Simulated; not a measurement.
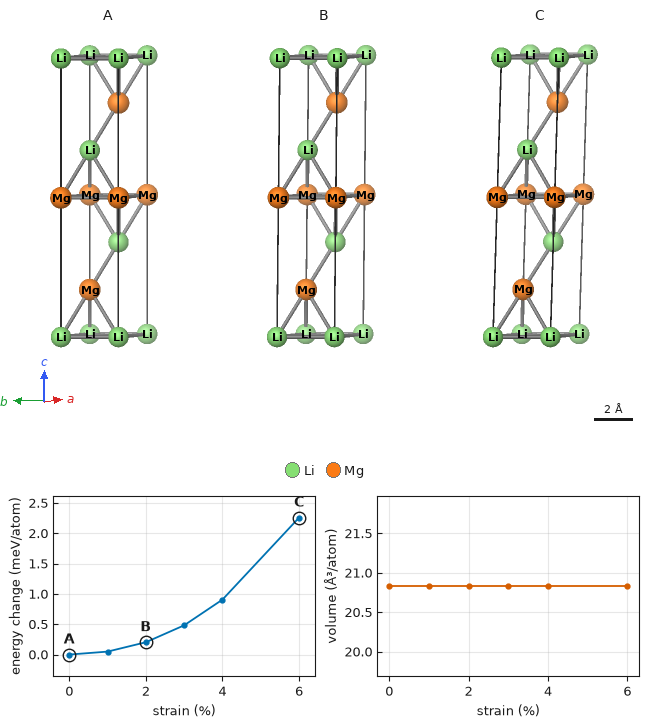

Members of a series of calculations on crystalline LiMg (set up in R-3m), marked on the first curve. Style: ball-and-stick. Shown: the cell of the calculation, from a free direction.

Computed with DFT PBEsol, scalar-relativistic, plane waves, PAW. (plane-wave cutoff 420 eV; k-point mesh 15 × 15 × 4; occupations gaussian; smearing width 0.1 eV; no spin polarisation)

Describe the series.

Shear of c along a, cell held, atoms relaxed. A (strain 0.0 %): energy change 0.0 meV/atom, volume 20.83 Å³ per atom. B (strain 2.0 %): energy change 0.2 meV/atom, volume 20.83 Å³ per atom. C (strain 6.0 %): energy change 2.3 meV/atom, volume 20.83 Å³ per atom. The rest compares A with C. The drawn cell changes at constant volume: a = b unchanged at 3.097 Å, c 15.051 → 15.078 Å (+0.2 %), α 90.0° → 91.7°, β 90.0° → 86.6°. Near-neighbour distances before and after: Li–Mg 3.080 → 3.008 to 3.159 Å.

Timing: 6 of the runs behind this (PBEsol single point; inputs of 6 atoms) took 15 to 23 s of wall time each (median 22 s), on one thread (processor not recorded). The program was a development build.
